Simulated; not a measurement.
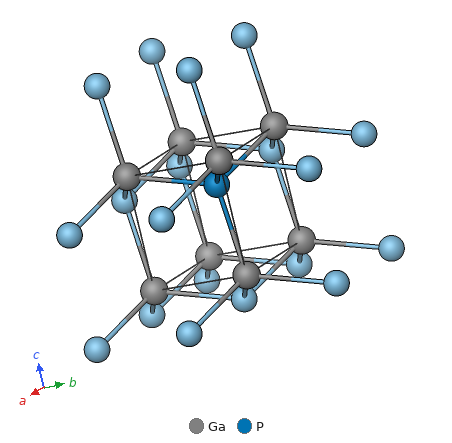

We look at a ball-and-stick model of the crystal slightly off an axis. The edges of the simulation cell are marked. Every bond is drawn to its end, so some atoms lie outside the box, in fainter colours.

The calculation's input:
```yaml
crystal:
  lattice:
    - [0.0, 2.7530800596, 2.7530800596]
    - [2.7530800596, 0.0, 2.7530800596]
    - [2.7530800596, 2.7530800596, 0.0]
  atoms:
    - { symbol: Ga, position: [0.0, 0.0, 0.0] }
    - { symbol: P, position: [0.75, 0.75, 0.75] }
basis:
  ecutwfc: 420
  ecutrho_ratio: 4
kpoints:
  mp_grid: { grid: [10, 10, 10] }
  band_path:
    path:
      - [[0.0, 0.0, 0.0], [-0.5, -0.5, 0.0], [-0.375, -0.375, 0.25]]
      - [[-0.375, 0.0, 0.375], [0.0, 0.0, 0.0], [0.0, 0.0, 0.5], [-0.5, -0.25, 0.25], [-0.5, -0.5, 0.0]]
    npoints: 14
hamiltonian:
  xc: pbe
scf:
  occupations: { method: gaussian, width: 0.05 }
  n_extra_bands: 11
output:
  forces: true
  stress: true
  eigenvalues: true
  populations: true
  dos: { projected: true, de: 0.02, nscf_kmesh: { grid: [15, 15, 15] } }
  bader: true
  write_density: true
  write_potential: true
  elf: true
  volumetric_format: npy
```
Run as:
```sh
dft run input.yaml --threads 2 --pin off --max-ram 2662MiB --backend cpu --events-out ev --progress --plain --runs-dir out
```

Setup: DFT PBE, scalar-relativistic, plane waves, PAW; wavefunction cutoff 420 eV, a 10×10×10 grid in reciprocal space, Gaussian smearing of 0.05 eV, no spin polarisation.

**What net charge does each kind of atom have (Bader)?**

Ga +0.84 e; P -0.84 e.

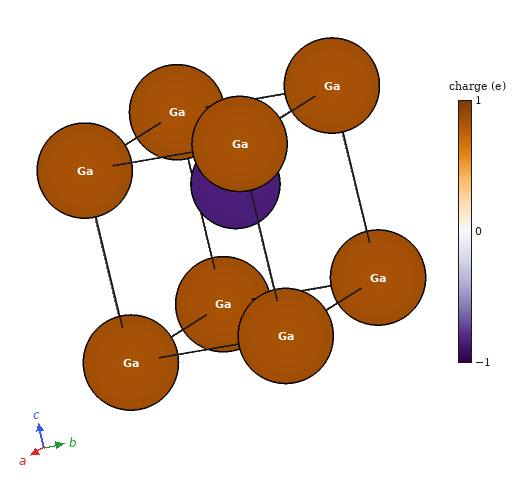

The atoms coloured by those charges.

Origin of the cell: a structure as deposited in the Crystallography Open Database. Earlier steps of the study, as a rule a relaxation of our own, may have changed the cell and positions, so they can lie some per cent off the listed ones. The program was used for an electronic-structure calculation on it.
